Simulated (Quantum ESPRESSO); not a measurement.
**A series of single points on ZrB2**

System: ZrB2 (P6/mmm, 3 atoms in the cell).
Method: Kohn-Sham DFT of a periodic cell, PBE, SSSP 1.3 efficiency PBE, no spin polarisation (Quantum ESPRESSO 7.5).

The 7 runs differ only in the geometry, by an even scaling of the cell at fixed fractional positions. The structure derives from an entry of the Crystallography Open Database.

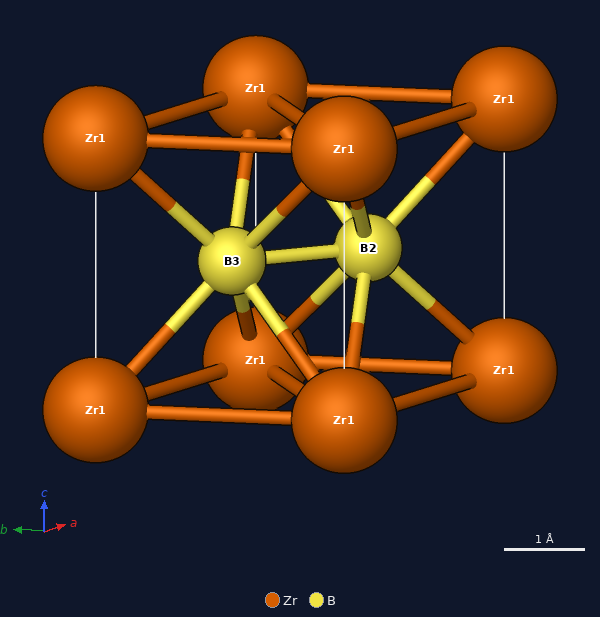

Figure 1. The structure of run 4 (ball-and-stick view of the cell of the calculation, seen at an oblique angle; atoms are numbered from 1 in the order of the input).

### Input of run 4
```
&CONTROL
  calculation = 'scf'
  prefix = 'pwscf'
  outdir = './tmp'
  pseudo_dir = './pseudo'
  tprnfor = .true.
  tstress = .true.
  disk_io = 'nowf'
/
&SYSTEM
  ibrav = 0
  nat = 3
  ntyp = 2
  ecutwfc = 55
  ecutrho = 440
  nbnd = 15
  occupations = 'smearing'
  smearing = 'fd'
  degauss = 0.00367493
/
&ELECTRONS
  conv_thr = 6d-10
  electron_maxstep = 120
  mixing_beta = 0.5
/
ATOMIC_SPECIES
Zr    91.2240 Zr_pbe_v1.uspp.F.UPF
B     10.8100 b_pbe_v1.4.uspp.F.UPF
CELL_PARAMETERS angstrom
   3.1700000000    0.0000000000    0.0000000000
  -1.5850000000    2.7453005300    0.0000000000
   0.0000000000    0.0000000000    3.5330000000
ATOMIC_POSITIONS crystal
Zr     0.0000000000    0.0000000000    0.0000000000
B      0.6666666667    0.3333333333    0.5000000000
B      0.3333333333    0.6666666667    0.5000000000
K_POINTS automatic
10 10 8 0 0 0
```

Command:
```bash
OMP_NUM_THREADS=1 pw.x -in pw.in > pw.out
```

Run 2 differs from it as follows:
```diff
-   3.1700000000    0.0000000000    0.0000000000
-  -1.5850000000    2.7453005300    0.0000000000
-   0.0000000000    0.0000000000    3.5330000000
+   3.1271569103    0.0000000000    0.0000000000
+  -1.5635784551    2.7081973259    0.0000000000
+   0.0000000000    0.0000000000    3.4852509034
```

### Results, with one run withheld

```csv
run,volume per atom (Å³),"free energy per atom, from the lowest run given (meV)",pressure (GPa)
1,9.634,32.94,17.29
2,9.839,?,?
3,10.044,3.94,5.55
4,10.249,0.00,0.49
5,10.454,2.23,−4.09
6,10.659,10.06,−8.25
7,10.864,22.95,−12.03
```

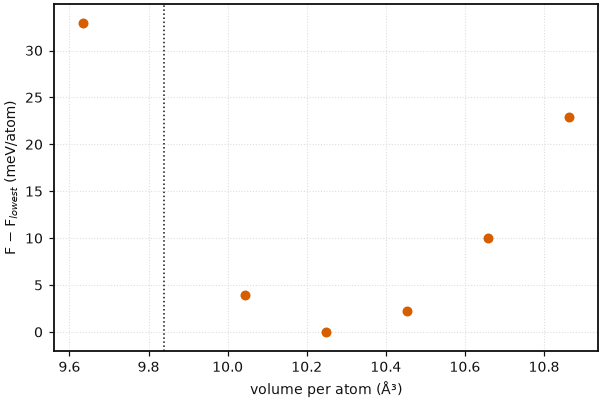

Figure 2. Free energy per atom of the runs given; the dotted line marks run 2.

Fit the runs given and predict run 2.

A cubic polynomial in V^(−2/3) (the Birch–Murnaghan form), fitted to the 6 runs given, misses them by under 0.01 meV per atom. With x = V^(−2/3) − 0.21119 Å⁻², it reads F = 0.017915 − 310.23 x + 3.844e+05 x² − 72646 x³ (meV per atom). At run 2 it gives 14.68 meV per atom, and the run itself gives 14.69. The slope of the fit gives a pressure −dF/dV of 11.24 GPa there, and the run prints 11.13 GPa. The two needn't agree exactly: the fit is approximate, and the printed stress is taken on a finite basis. The fit has its minimum at 10.274 Å³ per atom, where V d²F/dV² gives 239 GPa. Cell shape and fractional positions are held, so this is the stiffness under even scaling; the relaxed bulk modulus wasn't computed.

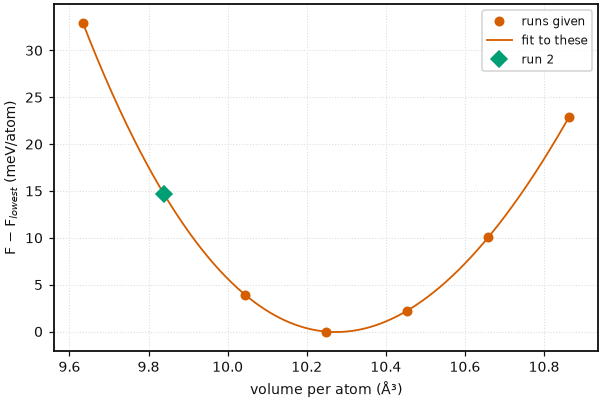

Figure 3. The fit and the withheld run.

### Some lines of the output (run 2)
```
[...]
     unit-cell volume          =     199.1868 (a.u.)^3
     number of k points=    70  Fermi-Dirac smearing, width (Ry)=  0.0037
     total energy              =    -112.07599221 Ry
     total energy              =    -112.15261750 Ry
     total energy              =    -112.16100873 Ry
     total energy              =    -112.16115174 Ry
     total energy              =    -112.16115598 Ry
     total energy              =    -112.16115628 Ry
     total energy              =    -112.16115630 Ry
     the Fermi energy is    16.4814 ev
!    total energy              =    -112.16115630 Ry
     The total energy is F=E-TS. E is the sum of the following terms:
     Computing stress (Cartesian axis) and pressure
          total   stress  (Ry/bohr**3)                   (kbar)     P=      111.32
```

Notes on the run: negative rho.

Timing: 7 timed runs behind this (PBE single point; inputs of 3 atoms) needed 14 to 15 s of wall time each (median 14 s), on one thread of Intel Xeon 6975P-C (Granite Rapids). The hosts were shared, so the times are rough.
